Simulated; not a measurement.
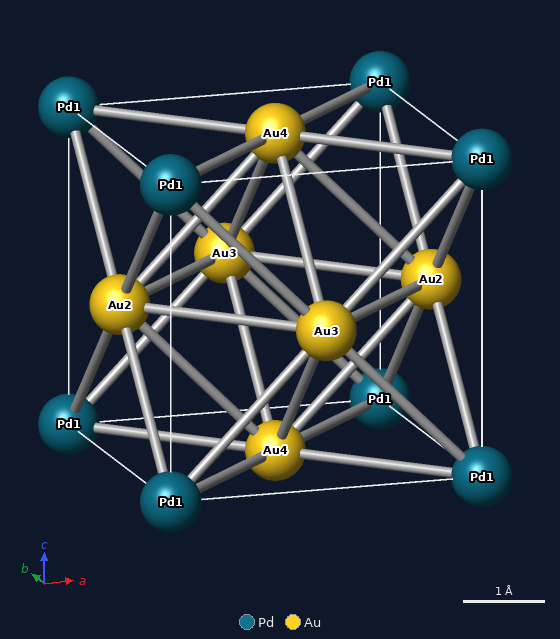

This is a symmetric starting cell of PdAu3. The picture is a ball-and-stick view of the cell of the calculation, seen slightly off an axis.

The calculation used DFT PBEsol, scalar-relativistic, plane waves, PAW. (plane-wave cutoff 420 eV; k-point mesh 10 × 10 × 10; occupations gaussian; smearing width 0.1 eV; no spin polarisation)

The variant: All lengths are scaled by +4.4 % (volume +13.7 %), the atoms keeping their fractional coordinates. No relaxation follows. The starting cell wasn't computed here and needn't be at equilibrium, so the pressure needn't be due to the change alone.

Input file:
```yaml
crystal:
  lattice:
    - [4.2489888992, 0.0, 0.0]
    - [0.0, 4.2489888992, 0.0]
    - [0.0, 0.0, 4.2489888992]
  atoms:
    - { symbol: Pd, position: [0.0, 0.0, 0.0] }
    - { symbol: Au, position: [0.0, 0.5, 0.5] }
    - { symbol: Au, position: [0.5, 0.0, 0.5] }
    - { symbol: Au, position: [0.5, 0.5, 0.0] }
basis:
  ecutwfc: 420
kpoints:
  mp_grid: { grid: [10, 10, 10] }
hamiltonian:
  xc: pbesol
scf:
  occupations: { method: gaussian, width: 0.1 }
output:
  forces: true
  stress: true
  eigenvalues: true
```

Run as
```bash
dft run input.yaml --threads 1 --pin off --max-ram 1331MiB --backend cpu --events-out ev --progress --plain --runs-dir out
```

### What is the effect?

Near-neighbour distances before and after: Au–Pd 2.879 → 3.004 Å, Au–Au 2.879 → 3.004 Å. The space group stays Pm-3m (No. 221). The pressure is −18.4 GPa (not all of it need come from the change, since the unchanged cell can be under pressure at this level too). All forces vanish by symmetry.

Drawn alike, the variant:

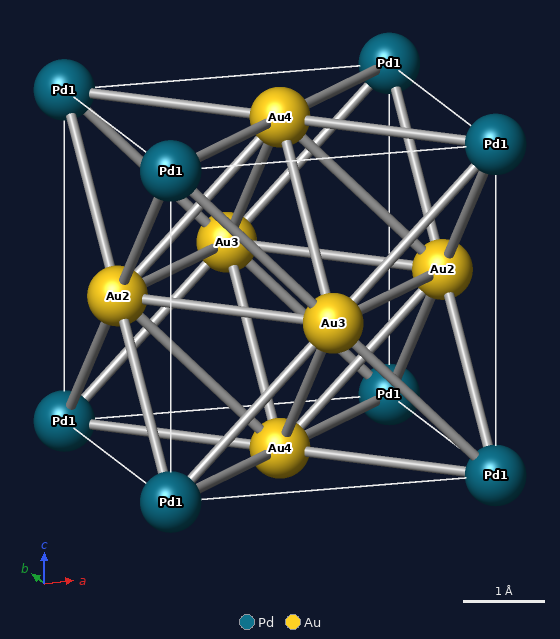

The PBEsol single point behind this (4 atoms in its input) took 18 s of wall time on one thread (processor not recorded). The program was a development build.
